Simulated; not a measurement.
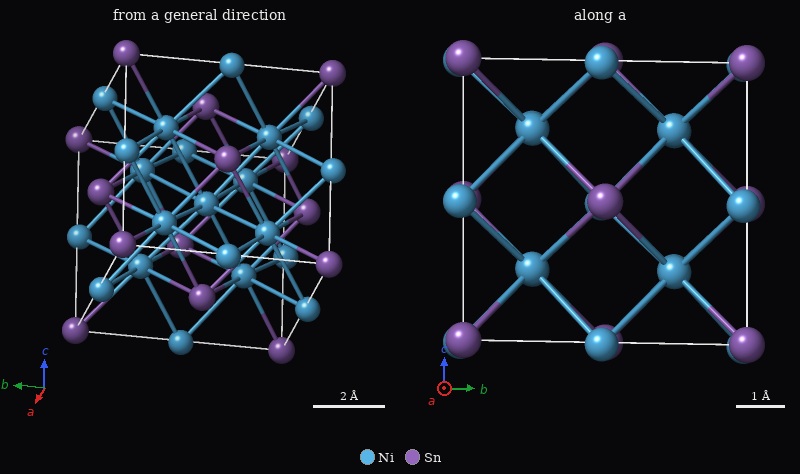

Ball-and-stick drawing of the structure, looking from a general direction and along the a axis. The lines enclose the drawn cell (a repeat of the simulation cell); boundary atoms appear with their images.

Cell constants: a = 5.891 Å, b = 5.991 Å, c = 5.954 Å, α = 91.01°, β = 90.55°, γ = 89.87°.

Bonding distances used: Ni–Ni up to 2.78 Å, Ni–Sn up to 2.83 Å (cut-off distances).

The composition is Ni₃Sn.

Q: Is the bonded network molecular, chain-like, layered or three-dimensional?

A: The bonds build a three-dimensional framework.

Q: Identify the parent structure behind the distortion.

A: It is a distorted form of a face-centred cubic structure, space group Fm-3m (No. 225) within 0.25 Å: D0₃ (BiF₃ or Fe₃Al type).

The structure comes from a structure as deposited in the Crystallography Open Database. The cell was then strained or its atoms displaced on purpose. The program was used for an electronic-structure calculation on it.

The PBE single point behind this (4 atoms in its input) needed 31 s on one thread of Intel Xeon Platinum 8375C (Ice Lake), with a peak memory of 0.62 GiB. The host was shared, and the program was a development build.
